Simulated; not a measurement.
Structure data:

```cif
data_structure
_symmetry_space_group_name_H-M 'P 1'
_symmetry_Int_Tables_number 1
_cell_length_a 17.0367
_cell_length_b 2.8394
_cell_length_c 21.2736
_cell_angle_alpha 90.000
_cell_angle_beta 90.000
_cell_angle_gamma 120.000
_cell_volume 891.23
loop_
_atom_site_label
_atom_site_type_symbol
_atom_site_fract_x
_atom_site_fract_y
_atom_site_fract_z
_atom_site_occupancy
Al1 Al 0.00000 0.00000 0.28328 1
Al2 Al 0.05556 0.66667 0.39226 1
Al3 Al 0.10960 0.32880 0.50067 1
Al4 Al 0.16667 0.00000 0.28328 1
Al5 Al 0.22222 0.66667 0.39226 1
Al6 Al 0.27813 0.33439 0.49936 1
Al7 Al 0.33333 0.00000 0.28328 1
Al8 Al 0.38889 0.66667 0.39226 1
Al9 Al 0.44570 0.33711 0.50235 1
Al10 Al 0.50000 0.00000 0.28328 1
Al11 Al 0.55556 0.66667 0.39226 1
Al12 Al 0.61035 0.33105 0.49970 1
Al13 Al 0.66667 0.00000 0.28328 1
Al14 Al 0.72222 0.66667 0.39226 1
Al15 Al 0.77774 0.33322 0.49964 1
Al16 Al 0.83333 0.00000 0.28328 1
Al17 Al 0.88889 0.66667 0.39226 1
Al18 Al 0.94483 0.33448 0.50032 1
Al19 Al 0.99386 0.98157 0.61264 1
Al20 Al 0.16572 0.99717 0.60657 1
Al21 Al 0.33191 0.99573 0.60704 1
Al22 Al 0.50215 0.00645 0.61464 1
Al23 Al 0.66609 0.99827 0.60840 1
Al24 Al 0.83033 0.99099 0.60929 1
Al25 Al 0.06400 0.69201 0.71577 1
Al26 Al 0.22716 0.68147 0.71520 1
Al27 Al 0.38948 0.66844 0.71672 1
```

**Summarise the structure in words.**

The element is aluminium. The cell holds 27 atoms.

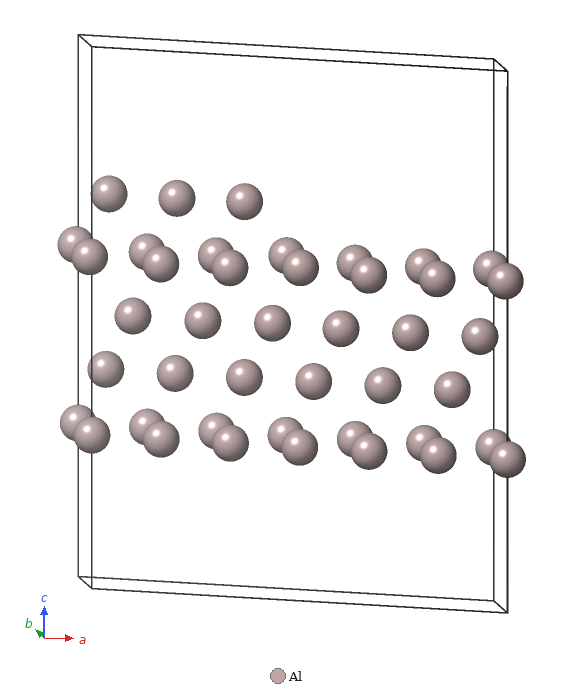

Crystal structure, spheres-only style, seen slightly off an axis. Lines trace the edges of the simulation cell.

Provenance: a measured structure from the Crystallography Open Database, from which, or from its relaxed cell, a slab was cut. The atomic positions were relaxed with DFT PBEsol, scalar-relativistic, plane waves, PAW, with some atoms or coordinates held.

Timing: a run of the PBEsol relaxation behind this (27 atoms in its input) took 44 s (wall time) on 4 threads of Intel Xeon 6975P-C (Granite Rapids), with a peak memory of 1.8 GiB. The command was `dft run input.yaml --threads 4 --pin off --max-ram 12288MiB --backend cpu --events-out ev --progress --plain --runs-dir out`. The host was shared, so the time is rough. The program was a development build.
